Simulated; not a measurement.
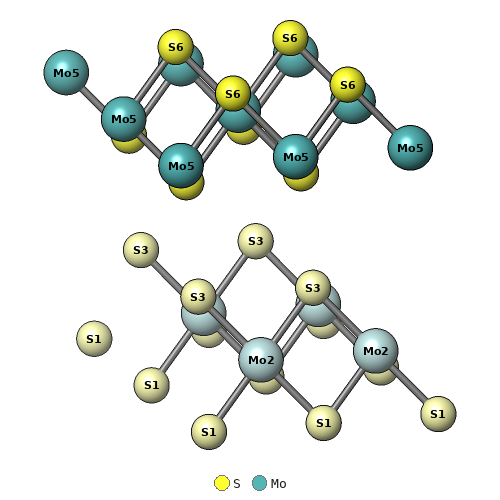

The system is a bilayer of two MoS₂ sheets (1T type) (6 atoms in the cell); the picture shows the structure at the first grid point; the lower layer is drawn fainter. The upper layer of a bilayer is slid over the lower one; relaxed at each slide: nothing; the origin of the map has S4 above S3; the distance between the facing planes is held at 3.64 Å. Places are given modulo a cell vector. The map is drawn in real space over the plane of the slide. The scan uses a 6 × 6 grid; 10 points were computed and 26 follow by symmetry. Energies are in meV/Å², from the lowest grid point. At a held distance the lowest stacking need not be the one that binds best once the distance relaxes. Level of theory: DFT PBE+D3(BJ), scalar-relativistic, plane waves, PAW. Settings: cutoff 420 eV, k-mesh 12×12×1, gaussian smearing 0.1 eV, no spin polarisation.

Its coordinates:

```yaml
crystal:
  lattice:
    - [3.13466, 0.00000, 0.00000]
    - [-1.56733, 2.71469, 0.00000]
    - [0.00000, 0.00000, 23.93758]
  atoms:
    - { symbol: S, position: [0.00000, 0.00000, 0.18799] }
    - { symbol: Mo, position: [0.66666, 0.33333, 0.25522] }
    - { symbol: S, position: [0.33333, 0.66667, 0.32246] }
    - { symbol: S, position: [0.33333, 0.66667, 0.47452] }
    - { symbol: Mo, position: [0.99999, 0.00000, 0.54175] }
    - { symbol: S, position: [0.66667, 0.33334, 0.60898] }
```

Range: slide of the upper layer along the first cell vector from 0.000 to 0.833; slide of the upper layer along the second cell vector from 0.000 to 0.833.

> What will the energy surface look like?

The lowest grid point is at (2/6, 4/6) of the cell vectors. The highest grid point, (0/6, 0/6) of the cell vectors, lies 2.29 meV/Å² above the lowest. Facing atoms of the upper layer at the lowest point: S above Mo of a deeper plane, the Mo behind them above S; at the highest: S above S, the Mo behind them above S.

```
second ↓, first →   0/6   1/6   2/6   3/6   4/6   5/6
              5/6  1.83  1.06  0.30  0.30  1.06  1.83
              4/6  0.91  0.30  0.00  0.30  0.91  1.23
              3/6  0.46  0.30  0.30  0.46  0.63  0.63
              2/6  0.91  1.06  0.91  0.63  0.48  0.63
              1/6  1.83  1.83  1.23  0.63  0.63  1.23
              0/6  2.29  1.83  0.91  0.46  0.91  1.83
```

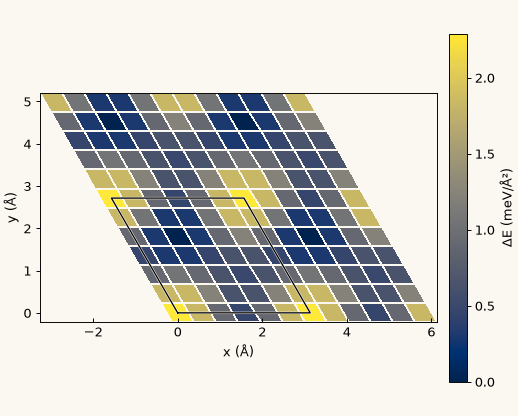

Drawn: one coloured cell a grid point, the outline of one cell of the 2 × 2 shown.

Each point was launched as `dft run input.yaml --threads 1 --pin off --max-ram 3072MiB --backend cpu --events-out ev --progress --plain --runs-dir out`. The whole map (10 points run) took 3.5 min on 1 thread of Intel(R) Xeon(R) Platinum 8488C (Sapphire Rapids), with other jobs on the host.

PAW datasets: the set soft_1.
